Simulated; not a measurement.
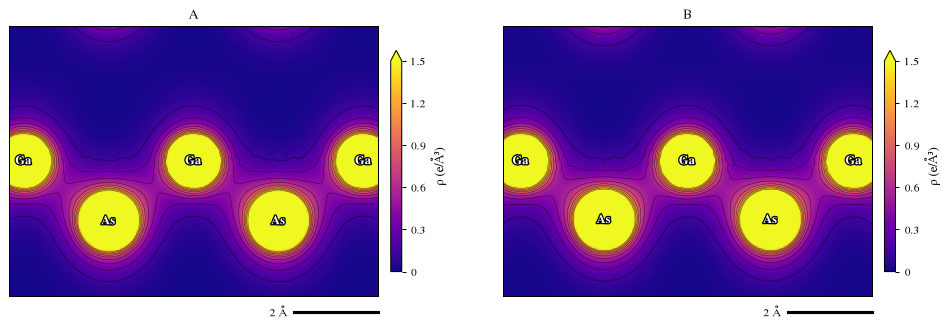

GaAs. The valence charge density (pseudo) of two cells that differ in size, on the (011̄) plane of each (indices in the axes of the calculation cell), at one length scale and on one colour scale: A has 23.0 Å³ an atom and B 21.7.

These are results of an electronic-structure code, DFT, PBE, PAW with the program's default frozen-core files, scalar-relativistic, not measurements.

Q: What changes from the larger cell to the smaller?

A: From the larger cell to the smaller, the shortest Ga–As contact goes from 2.46 to 2.42 Å, and the density at its midpoint from 0.49 to 0.52 e/Å³; the pressure goes from 1.9 to 7 GPa.

Two timed runs behind this (inputs of 2 atoms) needed 3.8 s of wall time each, on one thread of Intel Xeon 6975P-C (Granite Rapids). The hosts were shared, and the program was a development build.
